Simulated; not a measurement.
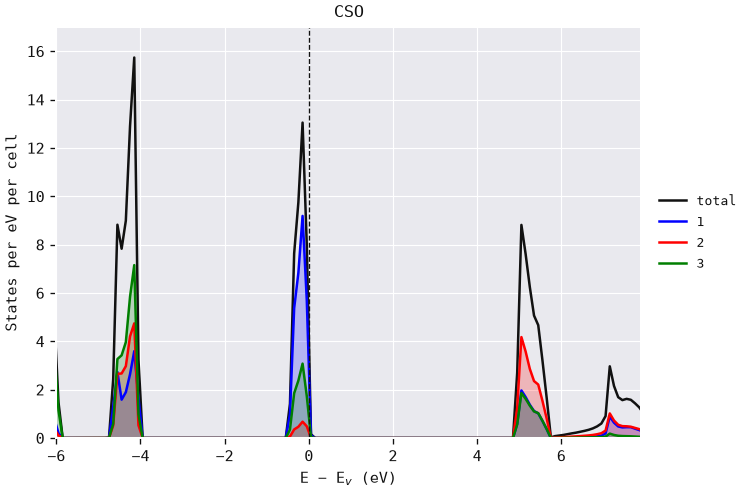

Density of states. Energies are counted from the top of the valence band. The partial curves are projected on Löwdin-orthogonalised atomic shells.

The material is CSO, space group R3m (No. 160), 3 atoms in the primitive cell; a = 6.588 Å, c = 6.071 Å (hexagonal axes).

Method: PBEsol with D4 dispersion, PseudoDojo stringent (PBEsol files), no spin polarisation, no spin-orbit coupling, 7×7×7 k mesh in the self-consistent step, 1252 eV cutoff.

Q: The numbered curves are projections. Which is which? The candidates: C, O, S.

A: 1 is S; 2 is C; 3 is O.

Q: Metal or insulator, going by the density of states?

A: There is a gap; over the k points computed it is 4.90 eV.

The density of states comes from the program's own step for it, whose mesh and broadening can differ from those of the self-consistent step. Odd divisions of the mesh miss points on the zone boundary, where band edges often lie, so the gap on the mesh can be too wide. LDA, GGA and most meta-GGA functionals understate gaps. The cell comes from a database of computed structures, and whether it is the stable form of this composition wasn't checked.

The run behind this (3 atoms in its input) took 19 s on 2 threads of Intel Xeon 6975P-C (Granite Rapids), with a peak memory of 0.78 GiB. The command was `dft run input.yaml --threads 2 --pin off --max-ram 5120MiB --backend cpu --events-out ev --progress --plain --runs-dir out`. The host was shared, and the program was a development build.
